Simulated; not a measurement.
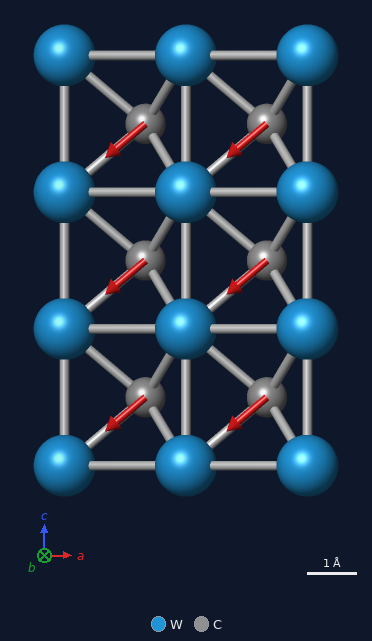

Crystalline WC (P-6m2): the whole C sublattice is shifted rigidly, towards the nearest copy of atom 1 (W) at 2.192 Å, all else fixed. The picture shows the reference cell. The red arrows give the direction of positive displacement. The picture is a ball-and-stick view of the cell of the calculation, repeated 2 × 3 × 3 with one cell outlined, seen along the b axis.

All numbers below come from DFT r2SCAN, scalar-relativistic, plane waves, PAW. (plane-wave cutoff 500 eV; k-point mesh 18 × 18 × 16; occupations gaussian; smearing width 0.15 eV; no spin polarisation). Energies (free energies at the smearing named) are counted from the cell as listed in its source, which wasn't relaxed.

```
CELL_PARAMETERS angstrom
2.90050 0.00000 0.00000
-1.45025 2.51191 0.00000
0.00000 0.00000 2.82900
ATOMIC_POSITIONS crystal
W 0.00000 0.00000 0.00000
C 0.66667 0.33333 0.50000
```

**Predict the energy profile (the displacement: −0.20, −0.15, −0.10, 0.00, 0.05, 0.15, 0.20 Å).**

| displacement (Å) | E − E(ref) (meV/cell) |
| --- | --- |
| −0.20 | 304 |
| −0.15 | 171 |
| −0.10 | 76 |
| 0.00 | 0 |
| 0.05 | 19 |
| 0.15 | 182 |
| 0.20 | 332 |

The lowest computed point lies at the displacement 0.00 Å (0 meV/cell). At the ends of the scan the energy is 304 meV/cell (−0.20 Å) and 332 meV/cell (0.20 Å). A fit over the points gives a curvature at zero of about 16 eV/Å² per cell. The well is nearly symmetric. At the highest point the shortest interatomic distance is 1.99 Å, against 2.19 Å in the reference. The distortion takes the space group from P-6m2 to Cm.

Cost: 7 of the runs behind this (r2SCAN single point; inputs of 2 atoms) needed 22 s to 1.9 min of wall time each (median 76 s), on one thread of Intel Xeon Platinum 8259CL (Skylake/Cascade Lake). Launch command: `dft run input.yaml --threads 1 --pin off --max-ram 2560MiB --backend cpu --events-out ev --progress --plain --runs-dir out`. The hosts were shared, and the program was a development build.
